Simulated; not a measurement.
## Si16C15: a changed input and its effect

System: Si16C15 (defect cell, 31 atoms in the cell, total charge −1).
Method of the first run: DFT LDA, scalar-relativistic, plane waves, PAW, spin-polarised.

The structure derives from a Materials Project entry. Text and figures count atoms from 1; the logs count them from 0 in places.

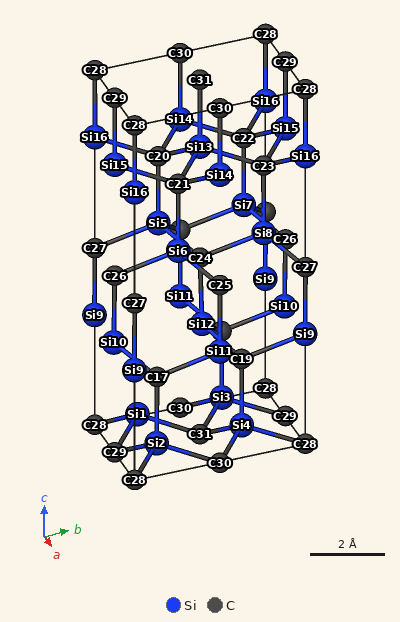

**Figure 1.** The input geometry (ball-and-stick view of the cell of the calculation, seen slightly off an axis; atoms are numbered from 1 in the order of the input). Near neighbours in the crystal (not all of them lie inside the picture): Si has 3 C at 1.84 to 1.89 Å; Si has 4 C at 1.86 to 1.90 Å; C has 4 Si at 1.84 to 1.90 Å.

### Input, the first run
```yaml
crystal:
  lattice:
    - [3.0584217931, -5.2973419482, 0.0]
    - [-6.1168435962, 5.7e-09, 0.0]
    - [0.0, 0.0, -10.0121483307]
  atoms:
    - { symbol: Si, position: [0.3364696154, 0.1722644165, 0.0660720594], spin: 0.25 }
    - { symbol: Si, position: [0.8339819514, 0.1684486063, 0.0618102164] }
    - { symbol: Si, position: [0.3327574704, 0.6672541436, 0.0618503955] }
    - { symbol: Si, position: [0.8339878594, 0.6671742394, 0.0618241926] }
    - { symbol: Si, position: [0.1672180893, 0.3340546829, 0.5622824856] }
    - { symbol: Si, position: [0.666581837, 0.3340351464, 0.5622707842] }
    - { symbol: Si, position: [0.1672560466, 0.8346385223, 0.5622513956] }
    - { symbol: Si, position: [0.6670767995, 0.8342843954, 0.5612252408] }
    - { symbol: Si, position: [-0.0039643311, 0.0003213868, 0.3105772184], spin: 0.25 }
    - { symbol: Si, position: [0.503169526, -0.0053929491, 0.3123846305], spin: 0.25 }
    - { symbol: Si, position: [0.0003807083, 0.5009123761, 0.3126757983] }
    - { symbol: Si, position: [0.5022969891, 0.5126121369, 0.3120511888], spin: 0.25 }
    - { symbol: Si, position: [0.4996985734, 0.4997847528, 0.8128559145] }
    - { symbol: Si, position: [1.0002542291, 0.5009126057, 0.8114838089] }
    - { symbol: Si, position: [0.4996629454, 1.0015205485, 0.8128181911] }
    - { symbol: Si, position: [1.0013670438, 1.0014381511, 0.8128367351] }
    - { symbol: C, position: [0.8353354438, 0.1708376068, 0.2489242953] }
    - { symbol: C, position: [0.3303866789, 0.6661087383, 0.2489418041] }
    - { symbol: C, position: [0.8354120393, 0.6659640418, 0.2489271301] }
    - { symbol: C, position: [0.1670413481, 0.3340982922, 0.7505378623] }
    - { symbol: C, position: [0.6666766852, 0.3341379613, 0.7505271241] }
    - { symbol: C, position: [0.1670429818, 0.834476398, 0.7505041861] }
    - { symbol: C, position: [0.6669379543, 0.8342976154, 0.7511492234] }
    - { symbol: C, position: [0.4999221433, 0.5000703845, 0.4995816033] }
    - { symbol: C, position: [1.0003413634, 0.5008955736, 0.499937403] }
    - { symbol: C, position: [0.4999740122, 1.0013102322, 0.4995802818] }
    - { symbol: C, position: [1.0013179109, 1.001368056, 0.4994980691] }
    - { symbol: C, position: [0.000774446, 0.001204769, 1.0014657415] }
    - { symbol: C, position: [0.4998869903, 0.0013206769, 1.0014854202] }
    - { symbol: C, position: [0.0002529295, 0.5009555694, 0.998638476] }
    - { symbol: C, position: [0.4999078289, 0.5003509005, 1.0015380356] }
  host:
    lattice:
      - [3.0584217981, -2.9e-09, 0.0]
      - [-1.5292108966, 2.6486709741, 0.0]
      - [0.0, 0.0, 10.0121483307]
    atoms:
      - { symbol: Si, position: [0.6666666667, 0.3333333333, 0.9378414607] }
      - { symbol: Si, position: [0.3333333333, 0.6666666667, 0.4378414607] }
      - { symbol: Si, position: [0.0, 0.0, 0.6879005828] }
      - { symbol: Si, position: [0.0, 0.0, 0.1879005828] }
      - { symbol: C, position: [0.6666666667, 0.3333333333, 0.7498077819] }
      - { symbol: C, position: [0.3333333333, 0.6666666667, 0.2498077819] }
      - { symbol: C, position: [0.0, 0.0, 0.5004491746] }
      - { symbol: C, position: [0.0, 0.0, 0.0004491746] }
total_charge: -1
basis:
  ecutwfc: 420
  xc_grid: 2
kpoints:
  mp_grid: { grid: [2, 2, 2], shift: [0.0, 0.0, 0.0] }
hamiltonian:
  xc: lda
scf:
  occupations: { method: gaussian, width: 0.01 }
output:
  forces: true
  stress: false
  eigenvalues: true
  populations: true
  charged_corrections:
    defect_position: [0.33333333, 0.16666667, 0.25019222]
    epsilon: [[10.2735, 0.0, 0.0], [0.0, 10.2735, 0.0], [0.0, 0.0, 10.9573]]
magnetization:
  spin_polarized: true
relax:
  adjacent_minimum: "off"
  f_tol: 0.025
  max_steps: 45
```

Command:
```bash
dft run input.yaml --threads 4 --pin off --max-ram 8192MiB --backend cpu --events-out ev --progress --plain --runs-dir out
```

Hardware: 4 threads of Arm Neoverse N1, 98 GiB of memory available, shared host.

### Output, shortened to warnings, some set-up lines, iterations and results (the first run)
```
Basis set: ecut = 420 eV, 6339 PW (Γ), exchange–correlation on 90×90×144 points (8 copies of the dense FFT grid, shifted against one another)
Symmetry: 1 space group operations
k-points: 8
Initial density: superposition of atomic densities (chi_scale 0.1, normalization cell)
[...]
SCF iter   1: F=—  HF=-13402.720525 eV  |F-HF|=—  |Δ(HF+E_count)|=         —  Δρ=7.31e-2 (↑7.31e-2 ↓7.30e-2)  dr2=8.43e1  dr2_m=1.84e-2  M=0.250 μB ∫|m|=0.301 μB  β_m=0.30  …
SCF iter   2: F=—  HF=-13386.540708 eV  |F-HF|=—  |Δ(HF+E_count)|=    1.62e1  Δρ=4.47e-2 (↑4.47e-2 ↓4.47e-2)  dr2=3.19e1  dr2_m=1.09e-2  M=0.244 μB ∫|m|=0.280 μB  β_m=0.30  …
SCF iter   3: F=—  HF=-13376.812064 eV  |F-HF|=—  |Δ(HF+E_count)|=    9.73e0  Δρ=1.40e-2 (↑1.37e-2 ↓1.40e-2)  dr2=1.51e0  dr2_m=7.18e-3  M=0.196 μB ∫|m|=0.230 μB  β_m=0.30  …
SCF iter   4: F=—  HF=-13376.339123 eV  |F-HF|=—  |Δ(HF+E_count)|=   4.73e-1  Δρ=3.49e-3 (↑3.17e-3 ↓3.49e-3)  dr2=9.95e-2  dr2_m=3.70e-3  M=0.183 μB ∫|m|=0.208 μB  β_m=0.30  …
SCF iter   5: F=—  HF=-13376.333868 eV  |F-HF|=—  |Δ(HF+E_count)|=   5.26e-3  Δρ=1.46e-3 (↑1.37e-3 ↓1.46e-3)  dr2=9.80e-3  dr2_m=2.01e-3  M=0.175 μB ∫|m|=0.196 μB  β_m=0.30  …
[... 35 lines ...]
SCF iter   4: F=—  HF=-13376.607675 eV  |F-HF|=—  |Δ(HF+E_count)|=   9.23e-5  Δρ=3.87e-5 (↑3.87e-5 ↓3.80e-5)  dr2=2.35e-5  dr2_m=5.64e-8  M=0.250 μB ∫|m|=0.267 μB  β_m=0.71  …
SCF iter   5: F=—  HF=-13376.607842 eV  |F-HF|=—  |Δ(HF+E_count)|=   1.68e-4  Δρ=9.86e-6 (↑9.69e-6 ↓9.86e-6)  dr2=1.31e-6  dr2_m=1.59e-9  M=0.250 μB ∫|m|=0.267 μB  β_m=0.83  …
SCF iter   6: F=-13376.607842 eV  HF=-13376.607842 eV  |F-HF|=3.10e-8  |Δ(HF+E_count)|=   1.73e-7  Δρ=2.46e-6 (↑2.46e-6 ↓2.45e-6)  dr2=6.98e-8  dr2_m=7.48e-11  M=0.250 μB …
SCF 5 converged in 6 iterations: F = -13376.607842 eV  dr2 = 6.98e-8
relax step   5: F+E_penalty+E_count = -13376.60784206 eV  Δ(F+E_penalty+E_count) = -1.599e-2 eV  max|allowed force component| = 2.474e-2 eV/Å  Δτ_max = 0.0239 Å  (6 SCF …
SCF converged after 6 iterations
Magnetization: 0.2500 μB (62.6250 up, 62.3750 down)
Absolute magnetization: 0.2672 μB (∫|ρ↑−ρ↓|, with the PAW one-centre terms)
Spin contamination: 0.0004 ħ² per cell (⟨S²⟩ above its minimum at these occupations)
Per-site moments (μB) at R_I (Å): [(0.02532536289587839, 0.7825272723180917), (0.0002803600881197114, 0.7716364565637348), (0.00028021771290537203, 0.7716756638269598), (0.0002948968183847878, 0.7716508497491057), (-2.8906310483111193e-5, 0.7711538404328753), (-2.8335121527946583e-5, …
Free energy (F): -13376.607842 eV
Harris-Foulkes:  -13376.607842 eV  (|F-HF|=3.10e-8)
Internal energy: -13376.606879 eV  (E = F + TS)
E sigma→0 (E₀):  -13376.607360 eV
Entropy (-TS):   -0.000964 eV (-0.031 meV/atom)
Fermi energy:    11.288153 eV
--- Per-component energies (eV) ---
  E_band       = 432.537177
  E_kinetic    = 2106.158123
  E_local      = -1717.253589  (includes V_loc(G=0)·N_el)
  E_nonlocal   = 842.350889
  E_hartree    = 534.468706
  E_xc         = -1639.736325
  E_vxc        = -1705.998175  (∫ρ·V_xc dr)
  E_paw        = -9157.264158  (= ΣΔE_a)
  E_vpaw       = -161.658993  (= ΣTr[D̂ρ^β])
  E_aug_tail   = 0.000233  (compensation charges beyond the density's cutoff)
  E_ewald      = -4347.622536
  E_core_change = 2.291779  (= ΣΔE_core)
  E_smearing   = -0.000964  (= −TS)
  E_closure    = -0.000000  (closes the sum)
  E_deformation_potential = -18.065960  (in the stress; not in F)
  Σ components = -13376.607842   (vs F -13376.607842, Δ=0.00e0)
--- Forces (eV/Å), atoms counted from 1 ---
[...]
```

For the second run the input was changed thus:
```diff
-total_charge: -1
+total_charge: 1
+  write_density: true
+  write_potential: true
+  elf: true
+  volumetric_format: npy
```

How does the second run compare with the first run?

The total energies belong to different systems, so their difference says nothing on which is more stable or more accurate. A charged cell is computed with a uniform neutralising background, so its energy and pressure depend on the cell and aren't those of a real crystal. The SCF takes 48 iterations over all geometry steps against 35. On the same kind of shared host the second run took about 1.6 times as long.

### Output, shortened to warnings, some set-up lines, iterations and results (the second run)
```
Basis set: ecut = 420 eV, 6339 PW (Γ), exchange–correlation on 90×90×144 points (8 copies of the dense FFT grid, shifted against one another)
Symmetry: 1 space group operations
k-points: 8
Initial density: superposition of atomic densities (chi_scale 0.1, normalization cell)
[...]
SCF iter   1: F=—  HF=-13430.046026 eV  |F-HF|=—  |Δ(HF+E_count)|=         —  Δρ=7.88e-2 (↑7.87e-2 ↓7.88e-2)  dr2=1.02e2  dr2_m=1.38e-2  M=0.500 μB ∫|m|=0.529 μB  β_m=0.30  …
SCF iter   2: F=—  HF=-13407.501354 eV  |F-HF|=—  |Δ(HF+E_count)|=    2.25e1  Δρ=4.24e-2 (↑4.24e-2 ↓4.24e-2)  dr2=2.98e1  dr2_m=7.58e-3  M=0.488 μB ∫|m|=0.514 μB  β_m=0.30  …
SCF iter   3: F=—  HF=-13398.663514 eV  |F-HF|=—  |Δ(HF+E_count)|=    8.84e0  Δρ=1.46e-2 (↑1.44e-2 ↓1.46e-2)  dr2=1.65e0  dr2_m=7.02e-3  M=0.250 μB ∫|m|=0.296 μB  β_m=0.30  …
SCF iter   4: F=—  HF=-13398.144579 eV  |F-HF|=—  |Δ(HF+E_count)|=   5.19e-1  Δρ=3.88e-3 (↑3.75e-3 ↓3.88e-3)  dr2=1.32e-1  dr2_m=3.62e-3  M=0.250 μB ∫|m|=0.287 μB  β_m=0.30  …
SCF iter   5: F=—  HF=-13398.128500 eV  |F-HF|=—  |Δ(HF+E_count)|=   1.61e-2  Δρ=1.42e-3 (↑1.42e-3 ↓1.41e-3)  dr2=1.43e-2  dr2_m=1.95e-3  M=0.250 μB ∫|m|=0.280 μB  β_m=0.30  …
[... 54 lines ...]
SCF iter   4: F=—  HF=-13398.208817 eV  |F-HF|=—  |Δ(HF+E_count)|=   1.51e-4  Δρ=6.62e-6 (↑6.62e-6 ↓5.70e-6)  dr2=2.44e-7  dr2_m=4.25e-8  M=0.250 μB ∫|m|=0.266 μB  β_m=0.78  …
SCF iter   5: F=-13398.208817 eV  HF=-13398.208817 eV  |F-HF|=9.37e-10  |Δ(HF+E_count)|=   5.94e-8  Δρ=1.18e-6 (↑1.18e-6 ↓1.14e-6)  dr2=1.01e-8  dr2_m=1.61e-9  M=0.250 μB …
SCF iter   6: F=-13398.208817 eV  HF=-13398.208817 eV  |F-HF|=3.57e-10  |Δ(HF+E_count)|=   2.31e-9  Δρ=2.66e-7 (↑2.66e-7 ↓2.62e-7)  dr2=7.59e-10  dr2_m=5.04e-11  M=0.250 μB …
SCF 8 converged in 6 iterations: F = -13398.208817 eV  dr2 = 7.59e-10
relax step   8: F+E_penalty+E_count = -13398.20881688 eV  Δ(F+E_penalty+E_count) = -1.191e-5 eV  max|allowed force component| = 1.276e-2 eV/Å  Δτ_max = 0.0040 Å  (6 SCF …
SCF converged after 6 iterations
Magnetization: 0.2500 μB (61.6250 up, 61.3750 down)
Absolute magnetization: 0.2661 μB (∫|ρ↑−ρ↓|, with the PAW one-centre terms)
Spin contamination: 0.0002 ħ² per cell (⟨S²⟩ above its minimum at these occupations)
Per-site moments (μB) at R_I (Å): [(6.622254628446586e-5, 0.7629129618312412), (0.0004504739396926272, 0.7682705313349575), (0.0002528441409526454, 0.768062073182996), (0.0004502710301467594, 0.7682609809496885), (0.0002058805074013189, 0.7713604398108859), (6.086578481151759e-5, …
Free energy (F): -13398.208817 eV
Harris-Foulkes:  -13398.208817 eV  (|F-HF|=3.57e-10)
Internal energy: -13398.208657 eV  (E = F + TS)
E sigma→0 (E₀):  -13398.208737 eV
Entropy (-TS):   -0.000160 eV (-0.005 meV/atom)
Fermi energy:    10.123418 eV
--- Per-component energies (eV) ---
  E_band       = 414.583815
  E_kinetic    = 2073.077261
  E_local      = -1751.789072  (includes V_loc(G=0)·N_el)
  E_nonlocal   = 834.250297
  E_hartree    = 548.669268
  E_xc         = -1617.974308
  E_vxc        = -1678.047459  (∫ρ·V_xc dr)
  E_paw        = -9155.710956  (= ΣΔE_a)
  E_vpaw       = -160.245850  (= ΣTr[D̂ρ^β])
  E_aug_tail   = 0.000232  (compensation charges beyond the density's cutoff)
  E_ewald      = -4331.023159
  E_core_change = 2.291779  (= ΣΔE_core)
  E_smearing   = -0.000160  (= −TS)
  E_closure    = -0.000000  (closes the sum)
  E_deformation_potential = 18.065960  (in the stress; not in F)
  Σ components = -13398.208817   (vs F -13398.208817, Δ=0.00e0)
--- Forces (eV/Å), atoms counted from 1 ---
[...]
```

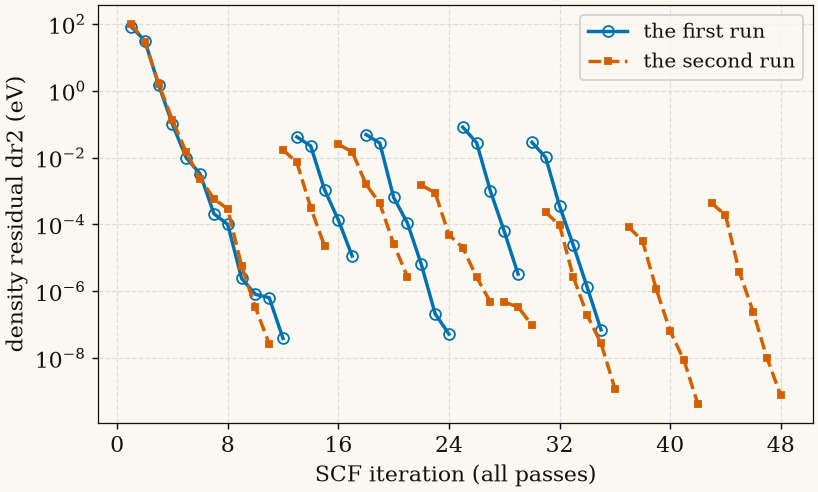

**Figure 2.** Convergence of the two runs: density residual dr2 against the SCF iteration. A break in a curve parts two SCF passes. The first run takes 35 iterations in all, and the second run takes 48.

### The two runs side by side

| quantity | the first run | the second run |
| --- | --- | --- |
| outcome | converged | converged |
| free energy per atom (eV) | −431.5035 | −432.2003 |
| gap on the mesh (eV) | 0.00 | 0.00 |
| net moment of the cell (μB) | 0.25 | 0.25 |
| absolute moment of the cell (μB) | 0.27 | 0.27 |
| largest force (eV/Å) | 0.027 | 0.014 |
| SCF iterations | 35 | 48 |
| irreducible k-points | 8 | 8 |
| wall time (shared host) | 87 s | 2.3 min |

For both runs: The k-point mesh may be coarse for a cell of this size, so the results may not be converged.
